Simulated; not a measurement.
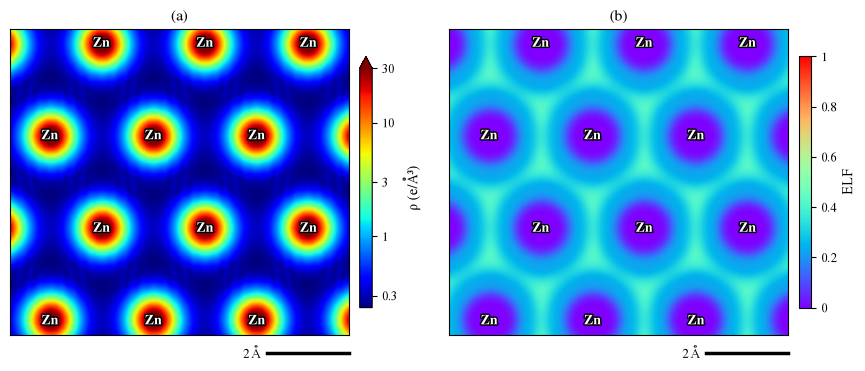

Figure 1: Zn. (a) valence electron density; (b) electron localisation function on the (001) plane of the conventional cell.

Space group P-1; a cell that goes back to a database of computed crystals (as listed there, or changed since), not necessarily the ambient phase.

Computed with Kohn-Sham DFT of a periodic cell, LDA, built-in PAW.

Q: What do the fields say about this system?

A:
- The plane passes through Zn nuclei.
- Zn–Zn (2.52 Å): the density is about 0.31 e/Å³ at the midpoint; the ELF is about 0.35 at the midpoint.
- Zn–Zn (2.58 Å): ρ at the midpoint is about 0.26 e/Å³; the ELF is about 0.30 at the midpoint.
- Between the atoms the lowest density in this plane is 0.23 e/Å³.

Run time: the LDA cell relaxation behind this took 1.8 min (wall time) on 2 threads of Intel Xeon at 2.7 GHz, with a peak memory of 0.49 GiB. The host was shared, so the time is rough. The program was a development build.
